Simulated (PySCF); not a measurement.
## Energy of Cs along an even scaling of the cell

System: Cs (Im-3m, 1 atom in the cell).
Method: Kohn-Sham DFT of a periodic cell in Gaussian orbitals, PBE, DZVP-MOLOPT-SR/GTH-PBE, no spin polarisation (PySCF 2.14.0).

The 7 runs differ only in the geometry, by an even scaling of the cell at fixed fractional positions. The structure derives from a Materials Project entry.

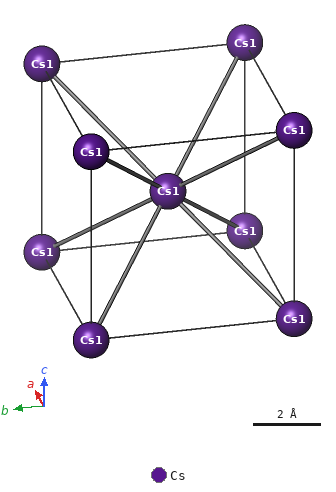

Figure 1. The structure of run 4 (ball-and-stick view of the cell 2 times as large as that of the calculation, set on its symmetry axes, seen at an oblique angle; atoms are numbered from 1 in the order of the input).

## Input of run 4
```python
import json
import numpy as np
from pyscf.pbc import gto, scf, dft, df

cell = gto.Cell()
cell.a = '''
 -3.1284650614    3.1284650614    3.1284650614
  3.1284650614   -3.1284650614    3.1284650614
  3.1284650614    3.1284650614   -3.1284650614'''
cell.atom = '''
Cs   0.0000000000    0.0000000000    0.0000000000'''
cell.unit = 'A'
cell.basis = 'DZVP-MOLOPT-SR-GTH-q9'
cell.pseudo = 'GTH-PBE-q9'
cell.ke_cutoff = 50  # hartree
cell.exp_to_discard = 0.02
cell.precision = 1e-08
cell.space_group_symmetry = True
cell.symmorphic = False
cell.max_memory = 2940  # MB
cell.verbose = 4
cell.build()

res = {}
kpts = cell.make_kpts([6, 6, 6], space_group_symmetry=True, time_reversal_symmetry=True)
cell.space_group_symmetry = False  # the mesh holds the operations; no search on the supercells of the integral code
mf = dft.KRKS(cell, kpts, xc='pbe')
mf = mf.multigrid_numint()
mf = mf.smearing(sigma=0.00183747, method='fermi')  # hartree
mf.conv_tol = 1e-07
mf.max_cycle = 60

mf.kernel()
res.update(converged=bool(mf.converged), e_tot=mf.e_tot, nelec=cell.nelectron, nao=cell.nao, mesh=list(map(int, cell.mesh)), a=cell.lattice_vectors().tolist(), coords=cell.atom_coords().tolist(),
           mo_energy=[np.real(x).tolist() for x in mf.mo_energy], mo_occ=[np.real(x).tolist() for x in mf.mo_occ])
res.update(e_free=mf.e_free, e_zero=mf.e_zero)
res.update(kpts=kpts.kpts_scaled_ibz.tolist(), weights=kpts.weights_ibz.tolist())
res['parts'] = {k: float(np.real(v)) for k, v in mf.scf_summary.items() if np.isscalar(v)}
json.dump(res, open('results.json', 'w'))
if not mf.converged:
    raise SystemExit('SCF not converged')

print('levels (eV)')
for i, kp in enumerate(res['kpts'][:40]):
    print('k %7.4f %7.4f %7.4f  ' % tuple(kp), ' '.join('%.3f' % (x * 27.211386) for x in res['mo_energy'][i][:10]))

mf = mf.to_khf()  # unfold to the whole mesh
kpts = mf.kpts
# Mulliken populations
dm, s = np.asarray(mf.make_rdm1()), np.asarray(mf.get_ovlp())
sites = cell.aoslice_by_atom()[:, 2:]
tot = np.einsum('kij,kji->i', dm, s).real / len(kpts)
res['mulliken'] = [cell.atom_charge(i) - tot[a0:a1].sum() for i, (a0, a1) in enumerate(sites)]
print('Mulliken charges', np.round(res['mulliken'], 5))

# density of states, Gaussians of 0.15 eV
e = np.asarray(mf.mo_energy).real.reshape(1, -1) * 27.211386
ef = mf.get_fermi()
ef = np.max(ef) * 27.211386
x = np.arange(-15, 10.01, 0.1) + round(ef, 1)
dos = np.exp(-((x[:, None, None] - e) / 0.15) ** 2 / 2).sum(-1).T / (0.15 * np.sqrt(2 * np.pi) * len(kpts)) * 2
res.update(dos_e=x.tolist(), dos=dos.tolist())
for a, b in zip(x[::5], dos.T[::5]):
    print('%8.2f' % a, ' '.join('%9.4f' % y for y in b))

# density on a uniform mesh
grids = dft.gen_grid.UniformGrids(cell)
grids.mesh = [29, 29, 29]
grids.build()
ni = dft.numint.KNumInt()
rho = [ni.get_rho(cell, x, grids, kpts) for x in [dm]]
np.save('rho.npy', np.reshape(rho, (-1, *grids.mesh)))
res['done'] = True
json.dump(res, open('results.json', 'w'))
```

Command:
```bash
OMP_NUM_THREADS=2 python -u run.py > log
```

Run 6 has the same physical settings and fractional positions; its lattice vectors (Å) are:
```
  -3.169634    3.169634    3.169634
   3.169634   -3.169634    3.169634
   3.169634    3.169634   -3.169634
```

## Results, with one run withheld

```tsv
run	volume per atom (Å³)	free energy per atom, from the lowest run given (meV)
1	115.128	3.80
2	117.578	1.78
3	120.027	0.56
4	122.477	0.00
5	124.926	0.04
6	127.376	?
7	129.825	1.75
```

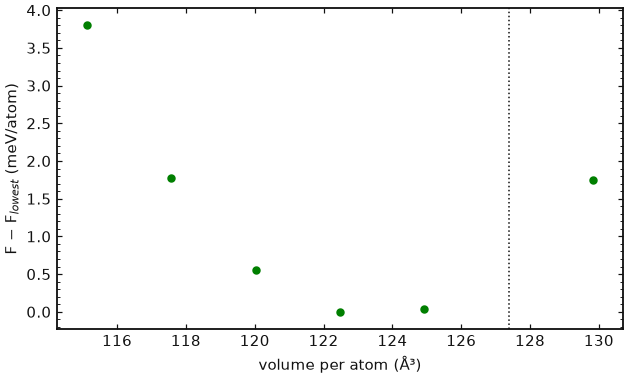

Figure 2. Free energy per atom of the runs given; the dotted line marks run 6.

Fit the runs given and predict run 6.

A cubic polynomial in V^(−2/3) (the Birch–Murnaghan form), fitted to the 6 runs given, misses them by at most 0.01 meV per atom. With x = V^(−2/3) − 0.04076 Å⁻², it reads F = 0.13478 + 884.51 x + 1.0369e+06 x² + 6.264e+06 x³ (meV per atom). At run 6 it gives 0.65 meV per atom, and the run itself gives 0.64. The fit has its minimum at 123.461 Å³ per atom, where V d²F/dV² gives 1.93 GPa: the bulk modulus at this level, since symmetry fixes the shape and the positions.

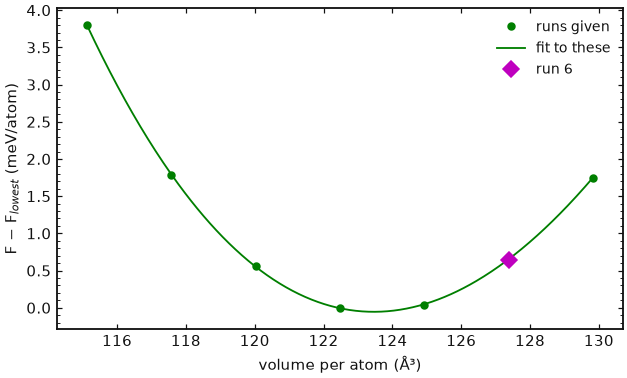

Figure 3. The fit and the withheld run.

## Output, shortened to warnings, some set-up lines, iterations and results (run 6)
```
k-points in IBZ                         weights
[...]
cycle= 1 E= -20.1346335570948  delta_E= -0.337  |g|= 0.0929  |ddm|=  5.5
cycle= 2 E= -20.1352827608455  delta_E= -0.000649  |g|= 0.0243  |ddm|= 1.42
cycle= 3 E= -20.1353301720127  delta_E= -4.74e-05  |g|= 7.71e-05  |ddm|= 0.296
cycle= 4 E= -20.1353301796011  delta_E= -7.59e-09  |g|= 2.84e-06  |ddm|= 0.00128
    sigma = 0.00183747  Optimized mu = 0.0720187004139  entropy = 0.320240998706
nelec by numeric integration = 9.00000000002846
    Total E(T) = -20.1353301800423  Free energy = -20.1359186132702  E0 = -20.1356243966563
Extra cycle  E= -20.1353301800423  delta_E= -4.41e-10  |g|= 5.5e-07  |ddm|= 3.02e-05
converged SCF energy = -20.1353301800423
levels (eV)
k  0.0000  0.0000  0.0000   -22.091 -8.877 -8.877 -8.877 0.316 6.577 6.577 6.577 6.784 6.784
k  0.5000  0.5000  0.0000   -22.087 -8.971 -8.908 -8.876 2.191 2.661 6.504 6.573 6.722 6.818
k  0.5000  0.5000  0.5000   -22.084 -8.945 -8.945 -8.945 4.683 4.683 4.683 6.207 6.769 6.769
k  0.6667  0.3333 -0.0000   -22.088 -8.947 -8.900 -8.876 1.338 3.699 5.806 6.266 6.768 7.183
k  0.6667  0.5000  0.5000   -22.085 -8.951 -8.936 -8.928 3.257 3.382 4.489 6.445 6.781 7.096
k  0.6667  0.6667  0.3333   -22.086 -8.938 -8.927 -8.927 2.194 4.390 4.390 5.796 6.683 7.796
k  0.6667  0.6667  0.6667   -22.087 -8.942 -8.942 -8.888 2.802 2.802 2.999 5.460 6.704 6.704
k  0.8333  0.1667  0.0000   -22.090 -8.900 -8.884 -8.876 0.591 5.257 5.536 6.503 6.769 6.814
k  0.8333  0.5000  0.3333   -22.086 -8.953 -8.932 -8.901 2.393 3.305 3.764 6.786 6.947 7.049
k  0.8333  0.5000  0.5000   -22.086 -8.964 -8.917 -8.893 2.429 2.709 4.700 5.685 6.805 7.040
k  0.8333  0.6667  0.3333   -22.087 -8.943 -8.909 -8.894 1.567 3.750 4.606 6.284 6.702 7.091
k  0.8333  0.6667  0.5000   -22.087 -8.959 -8.913 -8.883 1.972 3.019 4.080 5.967 6.691 6.751
k  0.8333  0.8333  0.1667   -22.089 -8.904 -8.893 -8.893 0.854 4.736 4.736 6.586 6.660 7.285
k  0.8333  0.8333  0.3333   -22.089 -8.932 -8.894 -8.882 1.101 3.923 4.932 5.770 6.639 6.790
k  0.8333  0.8333  0.6667   -22.087 -8.946 -8.919 -8.899 2.568 2.729 3.234 4.553 6.558 6.599
k  0.8333  0.8333  0.8333   -22.088 -8.951 -8.897 -8.897 1.774 3.373 3.373 5.252 6.594 6.594
Mulliken charges [-0.]
```

Time and hardware: 7 timed runs behind this needed 2.2 to 3 min of wall time each (median 2.5 min), on 2 threads of Intel Xeon at 2.5 GHz (Skylake/Cascade Lake). The hosts were shared, so the times are rough.
